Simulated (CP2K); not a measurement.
# CdS (P3m1) in CP2K: further runs

Aim: see how the results for CdS move with the level of theory and the settings. Levels: LDA, PBEsol. Tasks: band structure.

All numbers are computed with CP2K 2026.2; they aren't measurements. Logs are shortened: lines on timing, memory, paths and dates and some standing lists are left out, and cuts for length are marked.

## Step 1: The crystal as given

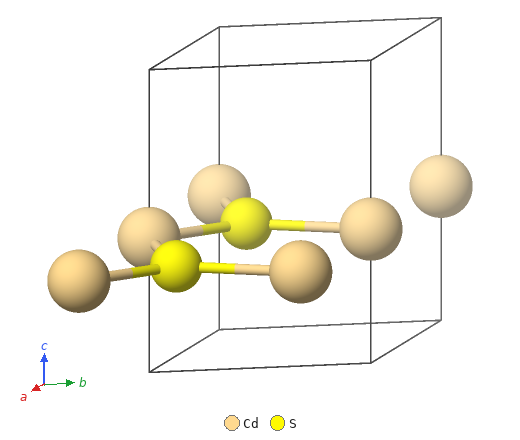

The structure, seen slightly off an axis (cadmium orange, sulfur yellow).

Measurements of this composition are mostly on another form, of space group No. 186.

## Step 2: Band structure, LDA

cds_bands.inp

```
&GLOBAL
  PROJECT cds_bands
  RUN_TYPE ENERGY_FORCE
  PRINT_LEVEL LOW
&END GLOBAL
&FORCE_EVAL
  METHOD QS
  STRESS_TENSOR ANALYTICAL
  &DFT
    BASIS_SET_FILE_NAME BASIS_MOLOPT_UZH
    POTENTIAL_FILE_NAME GTH_POTENTIALS
    &MGRID
      CUTOFF 450
      REL_CUTOFF 60
      NGRIDS 4
    &END MGRID
    &QS
      METHOD GPW
      EPS_DEFAULT 1.0E-9
    &END QS
    &KPOINTS
      SCHEME MONKHORST-PACK 7 7 5
      GAMMA_CENTERED T
      SYMMETRY T
      SYMMETRY_BACKEND SPGLIB
    &END KPOINTS
    &SCF
      SCF_GUESS ATOMIC
      EPS_SCF 1.0E-6
      MAX_SCF 100
      ADDED_MOS 10
      CHOLESKY OFF
      EPS_EIGVAL 1.0E-7
      &DIAGONALIZATION ON
        ALGORITHM STANDARD
      &END DIAGONALIZATION
      &MIXING ON
        METHOD BROYDEN_MIXING
        ALPHA 0.4
        BETA 1.5
        NBUFFER 8
      &END MIXING
      &SMEAR ON
        METHOD FERMI_DIRAC
        ELECTRONIC_TEMPERATURE [K] 580.226
      &END SMEAR
    &END SCF
    &XC
      &XC_FUNCTIONAL
        &LDA_X
        &END LDA_X
        &LDA_C_PW
        &END LDA_C_PW
      &END XC_FUNCTIONAL
    &END XC
    &PRINT
      &KPOINTS ON
      &END KPOINTS
      &MULLIKEN ON
      &END MULLIKEN
      &MO ON
        ENERGIES T
        OCCUPATION_NUMBERS T
        &EACH
          QS_SCF 0
        &END EACH
        ADD_LAST NUMERIC
      &END MO
      &BAND_STRUCTURE
        FILE_NAME bands.bs
        ADDED_MOS 6
        &KPOINT_SET
          UNITS B_VECTOR
          NPOINTS 10
          SPECIAL_POINT GAMMA 0.00000000 0.00000000 0.00000000
          SPECIAL_POINT M 0.50000000 0.00000000 0.00000000
          SPECIAL_POINT K 0.33333333 0.33333333 0.00000000
          SPECIAL_POINT GAMMA 0.00000000 0.00000000 0.00000000
          SPECIAL_POINT A 0.00000000 0.00000000 0.50000000
          SPECIAL_POINT L 0.50000000 0.00000000 0.50000000
          SPECIAL_POINT H 0.33333333 0.33333333 0.50000000
          SPECIAL_POINT A 0.00000000 0.00000000 0.50000000
        &END KPOINT_SET
        &KPOINT_SET
          UNITS B_VECTOR
          NPOINTS 10
          SPECIAL_POINT L 0.50000000 0.00000000 0.50000000
          SPECIAL_POINT M 0.50000000 0.00000000 0.00000000
        &END KPOINT_SET
        &KPOINT_SET
          UNITS B_VECTOR
          NPOINTS 10
          SPECIAL_POINT K 0.33333333 0.33333333 0.00000000
          SPECIAL_POINT H 0.33333333 0.33333333 0.50000000
        &END KPOINT_SET
      &END BAND_STRUCTURE
    &END PRINT
  &END DFT
  &SUBSYS
    &CELL
      ABC 4.2611695877 4.2611695877 5.8041729400
      ALPHA_BETA_GAMMA 90.0000000000 90.0000000000 120.0000000005
      PERIODIC XYZ
    &END CELL
    &COORD
      SCALED
      Cd  0.0000000000 0.0000000000 0.4426919200
      S   0.6666666667 0.3333333333 0.4343080800
    &END COORD
    &KIND Cd
      BASIS_SET TZVP-MOLOPT-PBE-GTH-q12
      POTENTIAL GTH-PADE-q12
    &END KIND
    &KIND S
      BASIS_SET TZVP-MOLOPT-PBE-GTH-q6
      POTENTIAL GTH-PADE-q6
    &END KIND
    &PRINT
      &ATOMIC_COORDINATES ON
      &END ATOMIC_COORDINATES
      &CELL ON
      &END CELL
    &END PRINT
  &END SUBSYS
  &PRINT
    &FORCES ON
    &END FORCES
    &STRESS_TENSOR ON
    &END STRESS_TENSOR
  &END PRINT
&END FORCE_EVAL
```

Potentials or basis: GTH_POTENTIALS Cd GTH-PADE-q12, S GTH-PADE-q6; TZVP-MOLOPT-PBE-GTH basis.

The run is started by

```bash
> OMP_NUM_THREADS=1 cp2k.psmp -i cds_bands.inp -o cds_bands.out
```

cds_bands.out:

```text

 CP2K| version string:                                       CP2K version 2026.2
 CP2K| Input file name                                             cds_bands.inp

 GLOBAL| Force Environment number                                              1
 GLOBAL| Basis set file name                                    BASIS_MOLOPT_UZH
 GLOBAL| Potential file name                                      GTH_POTENTIALS
 GLOBAL| MM Potential file name                                     MM_POTENTIAL
 GLOBAL| Coordinate file name                                      __STD_INPUT__
 GLOBAL| Method name                                                        CP2K
 GLOBAL| Project name                                                  cds_bands
 GLOBAL| Run type                                                   ENERGY_FORCE
 GLOBAL| FFT library                                                       FFTW3
[... 8 lines left out ...]
 GLOBAL| CPU model name                                                  UNKNOWN

 CELL| Volume [angstrom^3]:                                            91.270118
 CELL| Vector a [angstrom]:       4.261     0.000     0.000   |a| =     4.261170
 CELL| Vector b [angstrom]:      -2.131     3.690     0.000   |b| =     4.261170
 CELL| Vector c [angstrom]:       0.000     0.000     5.804   |c| =     5.804173
 CELL| Angle (b,c), alpha [degree]:                                    90.000000
 CELL| Angle (a,c), beta  [degree]:                                    90.000000
 CELL| Angle (a,b), gamma [degree]:                                   120.000000
 CELL| Numerically orthorhombic:                                              NO
 CELL| Periodicity                                                           XYZ

 CELL_REF| Volume [angstrom^3]:                                        91.270118
 CELL_REF| Vector a [angstrom     4.261     0.000     0.000   |a| =     4.261170
 CELL_REF| Vector b [angstrom    -2.131     3.690     0.000   |b| =     4.261170
 CELL_REF| Vector c [angstrom     0.000     0.000     5.804   |c| =     5.804173
 CELL_REF| Angle (b,c), alpha [degree]:                                90.000000
 CELL_REF| Angle (a,c), beta  [degree]:                                90.000000
 CELL_REF| Angle (a,b), gamma [degree]:                               120.000000
 CELL_REF| Numerically orthorhombic:                                          NO
 CELL_REF| Periodicity                                                       XYZ
[... 10 lines left out ...]

  Total number of            - Atomic kinds:                                   2
                             - Atoms:                                          2
                             - Shell sets:                                     2
                             - Shells:                                        17
                             - Primitive Cartesian functions:                  9
                             - Cartesian basis functions:                     58
                             - Spherical basis functions:                     51

  Maximum angular momentum of- Orbital basis functions:                        3
                             - Local part of the GTH pseudopotential:          0
                             - Non-local part of the GTH pseudopotential:      4

 MODULE QUICKSTEP: ATOMIC COORDINATES IN ANGSTROM
[... 118 lines left out ...]
  Hartree energy:                                              21.25575197480910
  Exchange-correlation energy:                                 -8.68730765816437
  Electronic entropic energy:                                  -0.00000000918779
  Fermi energy:                                                -0.02406261830112

  Total energy:                                               -56.31646851255484
  Total energy (extrapolated to T->0):                        -56.31646850796095

 MO| EIGENVALUES AND OCCUPATION NUMBERS FOR K POINT 1
 MO|
 MO|  Index      Eigenvalue [a.u.]        Eigenvalue [eV]             Occupation
 MO|      1              -0.463898             -12.623313               2.000000
 MO|      2              -0.325027              -8.844447               2.000000
 MO|      3              -0.320224              -8.713744               2.000000
 MO|      4              -0.316458              -8.611247               2.000000
 MO|      5              -0.313548              -8.532088               2.000000
 MO|      6              -0.299434              -8.148010               2.000000
[... 336 lines left out ...]
 MO|     18               0.470445              12.801459               0.000000
 MO|     19               0.501379              13.643217               0.000000
 MO| Sum:                                                              18.000000
 MO| E(Fermi):           -0.024063 a.u.         -0.654777 eV

 [... the levels of further k-points ...]

 !-----------------------------------------------------------------------------!
                     Mulliken Population Analysis

 #  Atom  Element  Kind  Atomic population                           Net charge
       1     Cd       1         11.406054                              0.593946
       2     S        2          6.593946                             -0.593946
 # Total charge                             18.000000                 -0.000000

 !-----------------------------------------------------------------------------!

 KPOINTS| Band Structure Calculation
 KPOINTS| Number of k-point sets                                               3
 KPOINTS| Number of added MOs/bands                                            6
 KPOINTS| Number of k-points in set    1                                      71
 KPOINTS| In units of b-vector [2pi/Bohr]
 KPOINTS| Special point     1       GAMMA     0.000000     0.000000     0.000000
 KPOINTS| Special point     2           M     0.500000     0.000000     0.000000
 KPOINTS| Special point     3           K     0.333333     0.333333     0.000000
 KPOINTS| Special point     4       GAMMA     0.000000     0.000000     0.000000
 KPOINTS| Special point     5           A     0.000000     0.000000     0.500000
 KPOINTS| Special point     6           L     0.500000     0.000000     0.500000
 KPOINTS| Special point     7           H     0.333333     0.333333     0.500000
 KPOINTS| Special point     8           A     0.000000     0.000000     0.500000
 KPOINTS| Number of k-points in set    2                                      11
 KPOINTS| In units of b-vector [2pi/Bohr]
 KPOINTS| Special point     1           L     0.500000     0.000000     0.500000
 KPOINTS| Special point     2           M     0.500000     0.000000     0.000000
 KPOINTS| Number of k-points in set    3                                      11
 KPOINTS| In units of b-vector [2pi/Bohr]
 KPOINTS| Special point     1           K     0.333333     0.333333     0.000000
 KPOINTS| Special point     2           H     0.333333     0.333333     0.500000

 ENERGY| Total FORCE_EVAL ( QS ) energy [hartree]            -56.316484035862281

 FORCES| Atomic forces [hartree/bohr]
 FORCES|   Atom     x               y               z               |f|
 FORCES|      1  3.37490599E-09  1.06873143E-09 -3.36513967E-04   3.36513967E-04
 FORCES|      2 -3.67461168E-09 -8.95749294E-10  3.39553793E-04   3.39553793E-04
 FORCES| Sum    -2.99705690E-10  1.72982136E-10  3.03982650E-06
 FORCES| Total atomic force                                       3.03982652E-06

 STRESS| Analytical stress tensor [bar]
 STRESS|                        x                   y                   z
 STRESS|      x       -3.25019809759E+04  -2.21595622942E-02   5.09771111075E-04
 STRESS|      y       -2.21595622942E-02  -3.25020490837E+04  -2.07908097420E-02
 STRESS|      z        5.09771111075E-04  -2.07908097420E-02  -1.08137527551E+03
 STRESS| 1/3 Trace                                            -2.20284684451E+04
 STRESS| Determinant                                          -1.14234427436E+12

 STRESS| Eigenvectors and eigenvalues of the analytical stress tensor [bar]
 STRESS|                        1                   2                   3
 STRESS| Eigenvalues  -3.25020556588E+04  -3.25019744009E+04  -1.08137527550E+03
 STRESS|      x           0.284457749084      0.958688577686      0.000000016225
 STRESS|      y           0.958688577686     -0.284457749084     -0.000000661692
 STRESS|      z           0.000000629741     -0.000000203778      1.000000000000
```

It took 13 s on 1 thread of Arm Neoverse V2, shared host; peak memory 0.33 GiB.

What came out:

```
Free energy             : -1532.4495 eV
Pressure                : -2.2 GPa
Largest force           : 0.017 eV/Å
Band gap on the k mesh  : 1.25 eV, indirect (least direct gap 1.30 eV)
Band gap along the path : 1.20 eV, indirect (least direct gap 1.30 eV)
Mulliken charges        : Cd +0.59; S -0.59 e
```

Forces in eV/Å, atoms in the order of the input:
```
Cd   0.000  0.000 -0.017
S    0.000  0.000  0.017
```

Levels at the corners of the path, in eV from the valence-band top:
```csv
point,band 5,band 6,band 7,band 8,band 9,band 10,band 11,band 12,band 13,band 14
Γ,-7.20,-6.94,-1.06,-0.10,-0.10,1.20,6.15,6.80,6.80,6.90
M,-7.22,-6.91,-3.76,-1.43,-0.13,3.48,5.06,6.85,8.38,10.21
K,-7.24,-6.73,-3.59,-2.56,0.00,4.97,5.22,7.68,7.85,8.28
Γ,-7.20,-6.94,-1.06,-0.10,-0.10,1.20,6.15,6.80,6.80,6.90
A,-7.20,-6.93,-1.29,-0.09,-0.09,1.45,5.13,6.85,6.85,10.17
L,-7.22,-6.91,-3.73,-1.42,-0.25,3.62,4.17,7.76,7.81,10.09
H,-7.24,-6.73,-3.56,-2.54,-0.10,4.31,5.30,6.78,8.15,8.81
A,-7.20,-6.93,-1.29,-0.09,-0.09,1.45,5.13,6.85,6.85,10.17
L,-7.22,-6.91,-3.73,-1.42,-0.25,3.62,4.17,7.76,7.81,10.09
M,-7.22,-6.91,-3.76,-1.43,-0.13,3.48,5.06,6.85,8.38,10.21
K,-7.24,-6.73,-3.59,-2.56,0.00,4.97,5.22,7.68,7.85,8.28
H,-7.24,-6.73,-3.56,-2.54,-0.10,4.31,5.30,6.78,8.15,8.81
```

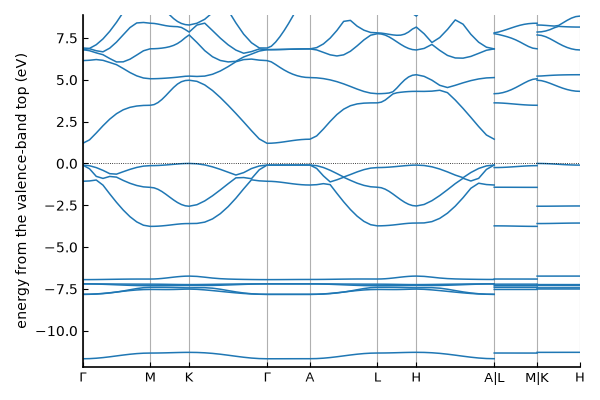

Bands along the path.

Caveat: Mulliken charges move with the basis; the basis of atomic orbitals isn't converged, which shifts pressures, moduli and gaps.

## Step 3: Band structure, PBEsol

cds_bands.inp: that of step 2 with these lines changed.

```diff
@@ -10,3 +10,3 @@
     BASIS_SET_FILE_NAME BASIS_MOLOPT_UZH
-    POTENTIAL_FILE_NAME GTH_POTENTIALS
+    POTENTIAL_FILE_NAME POTENTIAL_UZH
     &MGRID
@@ -14,3 +14,3 @@
       REL_CUTOFF 60
-      NGRIDS 4
+      NGRIDS 5
     &END MGRID
@@ -44,3 +44,3 @@
         METHOD FERMI_DIRAC
-        ELECTRONIC_TEMPERATURE [K] 580.226
+        ELECTRONIC_TEMPERATURE [K] 116.045
       &END SMEAR
@@ -49,6 +49,6 @@
       &XC_FUNCTIONAL
-        &LDA_X
-        &END LDA_X
-        &LDA_C_PW
-        &END LDA_C_PW
+        &GGA_X_PBE_SOL
+        &END GGA_X_PBE_SOL
+        &GGA_C_PBE_SOL
+        &END GGA_C_PBE_SOL
       &END XC_FUNCTIONAL
@@ -111,3 +111,3 @@
       BASIS_SET TZVP-MOLOPT-PBE-GTH-q12
-      POTENTIAL GTH-PADE-q12
+      POTENTIAL GTH-PBE-q12
     &END KIND
@@ -115,3 +115,3 @@
       BASIS_SET TZVP-MOLOPT-PBE-GTH-q6
-      POTENTIAL GTH-PADE-q6
+      POTENTIAL GTH-PBE-q6
     &END KIND
```

Potentials or basis: POTENTIAL_UZH Cd GTH-PBE-q12, S GTH-PBE-q6; TZVP-MOLOPT-PBE-GTH basis.

The run is started by

```bash
> OMP_NUM_THREADS=1 cp2k.psmp -i cds_bands.inp -o cds_bands.out
```

Run time: 14 s. Hardware: 1 thread of Arm Neoverse V2, shared host; peak memory 0.34 GiB.

The run converged. Its results:

```
Free energy             : -1529.0924 eV
Pressure                : -1.0 GPa
Largest force           : 0.012 eV/Å
Band gap on the k mesh  : 1.43 eV, indirect (least direct gap 1.45 eV)
Band gap along the path : 1.39 eV, indirect (least direct gap 1.45 eV)
Mulliken charges        : Cd +0.75; S -0.75 e
```

Forces in eV/Å, atoms in the order of the input:
```
Cd   0.000  0.000 -0.012
S    0.000  0.000  0.007
```

Stress tensor (GPa, compression positive):
```
-1.55  0.00  0.00
 0.00 -1.55  0.00
 0.00  0.00 -0.01
```

Levels at the corners of the path, in eV from the valence-band top:
| point | band 6 | band 7 | band 8 | band 9 | band 10 | band 11 | band 12 | band 13 |
| --- | --- | --- | --- | --- | --- | --- | --- | --- |
| Γ | -6.87 | -1.05 | -0.06 | -0.06 | 1.39 | 6.36 | 6.89 | 6.89 |
| M | -6.83 | -3.69 | -1.40 | -0.13 | 3.62 | 5.20 | 7.05 | 8.59 |
| K | -6.65 | -3.52 | -2.52 | 0.00 | 5.12 | 5.36 | 7.84 | 8.04 |
| Γ | -6.87 | -1.05 | -0.06 | -0.06 | 1.39 | 6.36 | 6.89 | 6.89 |
| A | -6.86 | -1.26 | -0.06 | -0.06 | 1.63 | 5.34 | 6.93 | 6.93 |
| L | -6.82 | -3.66 | -1.39 | -0.24 | 3.75 | 4.34 | 7.95 | 8.01 |
| H | -6.65 | -3.49 | -2.51 | -0.10 | 4.47 | 5.44 | 6.96 | 8.29 |
| A | -6.86 | -1.26 | -0.06 | -0.06 | 1.63 | 5.34 | 6.93 | 6.93 |
| L | -6.82 | -3.66 | -1.39 | -0.24 | 3.75 | 4.34 | 7.95 | 8.01 |
| M | -6.83 | -3.69 | -1.40 | -0.13 | 3.62 | 5.20 | 7.05 | 8.59 |
| K | -6.65 | -3.52 | -2.52 | 0.00 | 5.12 | 5.36 | 7.84 | 8.04 |
| H | -6.65 | -3.49 | -2.51 | -0.10 | 4.47 | 5.44 | 6.96 | 8.29 |

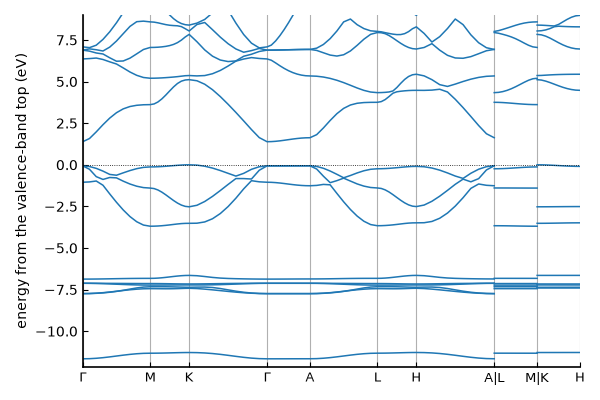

Bands along the path.

Caveat: Mulliken charges move with the basis; the potentials were made for another functional, which shifts forces and pressure; the basis of atomic orbitals isn't converged, which shifts pressures, moduli and gaps. PBEsol gaps usually lie below the measured ones, often by a third to a half.
